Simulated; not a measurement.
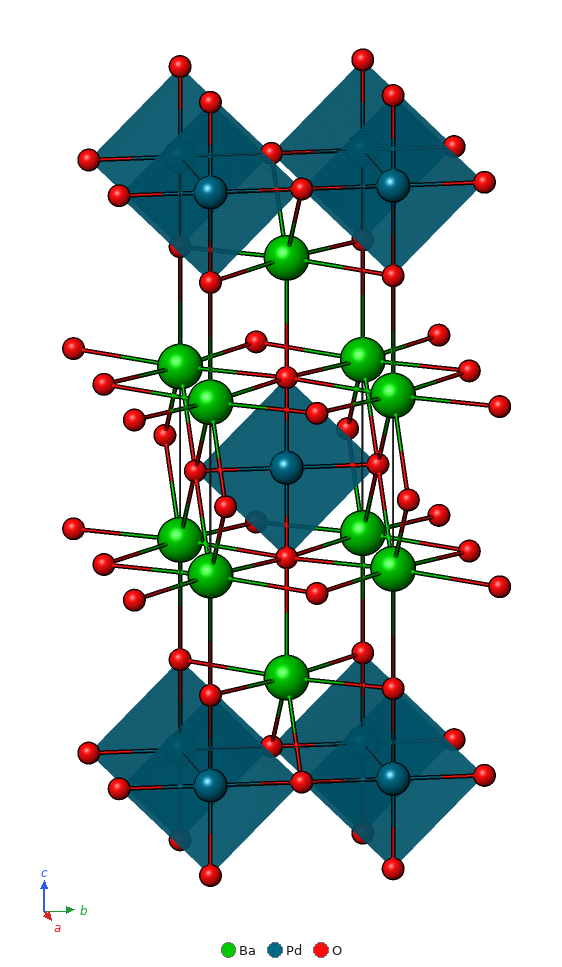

A polyhedral rendering, viewed slightly off an axis. The conventional unit cell is outlined; an atom on or near a face, edge or corner is repeated at each equivalent position. Some atoms of the next cells are drawn as well.

The lattice constants are a = 3.84 Å, b = 4.08 Å, c = 13.34 Å, α = 90.00°, β = 90.00°, γ = 90.00°.

The composition is Ba₂PdO₃.

Q: What are the crystal system and the lattice centring?

A: Body-centred orthorhombic.

Q: Identify the space group.

A: Immm (No. 71), with Ba on 4i, Pd on 2a, O on 2d and O on 4i.

Q: Describe the environment of the Pd atoms.

A: Four O in a square planar arrangement at about 2.0 Å.

Q: What is Ba bonded to?

A: Seven O at about 2.7 to 2.8 Å.

It derives from a structure as deposited in the Crystallography Open Database. Earlier steps of the study, as a rule a relaxation of our own, may have changed the cell and positions, so they can lie some per cent off the listed ones. A calculation with the program used it as input.

Time and hardware: a run of the PBEsol single point behind this (6 atoms in its input) took 14 s on one thread of Arm Neoverse V1, with a peak memory of 0.43 GiB. The host was shared, and the program was a development build.
